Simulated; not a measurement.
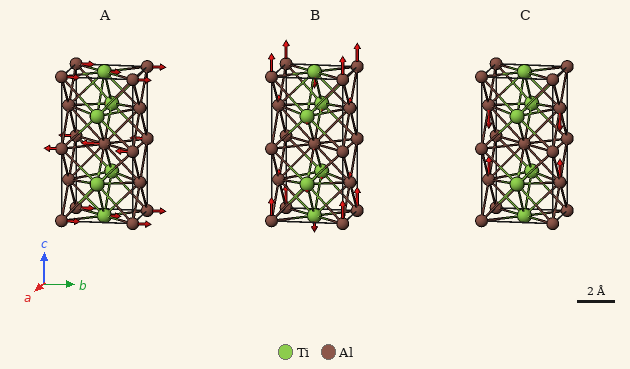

Modes of solid Ti₃Al₅, space group Pmmm (No. 47), at the zone centre. Displacements are drawn as red arrows; their common scale and sign are arbitrary. The picture is a ball-and-stick view of the cell of the calculation, seen slightly off an axis.

Computed with an electronic-structure code, DFT PBEsol, scalar-relativistic, plane waves, PAW.

The frequencies depend somewhat on the k-mesh and the smearing.

Which are infrared-active and which Raman-active?

A is B₂u, infrared-active by symmetry (192 cm⁻¹). B is B₁u, infrared-active by symmetry (250 cm⁻¹). C is A_g, Raman-active by symmetry (274 cm⁻¹). The crystal has a centre of inversion, so no mode is both. In a metal the free carriers screen the infrared response.

A run of the PBEsol phonon calculation behind this took 4.4 min of wall time on 4 threads of Intel Xeon Platinum 8488C (Sapphire Rapids), with a peak memory of 2.5 GiB. The host was shared with other jobs. The program was a development build.
